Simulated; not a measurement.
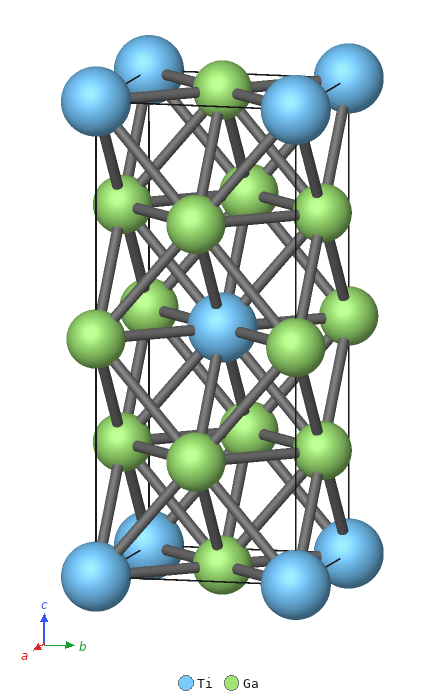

The crystal in a ball-and-stick representation, seen slightly off an axis. Atoms at the boundary of the conventional unit cell (the box) are drawn once for each face, edge or corner they touch.

Q: Read off the composition.

A: TiGa3. The cell holds 2 Ti, 6 Ga, counting shared atoms by their share.

Q: To which lattice type does it belong?

A: Body-centred tetragonal.

Q: Which space group does it belong to?

A: I4/mmm (No. 139), with Ti on 2a, Ga on 2b and Ga on 4d.

Q: What is the coordination of Ti?

A: Twelve Ga in a distorted cuboctahedral arrangement.

Q: Describe the bonded network.

A: The bonds build a three-dimensional framework.

The model was built from a structure as deposited in the Crystallography Open Database. The cell was then strained or its atoms displaced on purpose. An electronic-structure calculation with the program was run on it.

Run time: the run behind this (4 atoms in its input) needed 13 s on one thread of Intel Xeon 6975P-C (Granite Rapids), with a peak memory of 0.72 GiB. The host was shared, and the program was a development build.
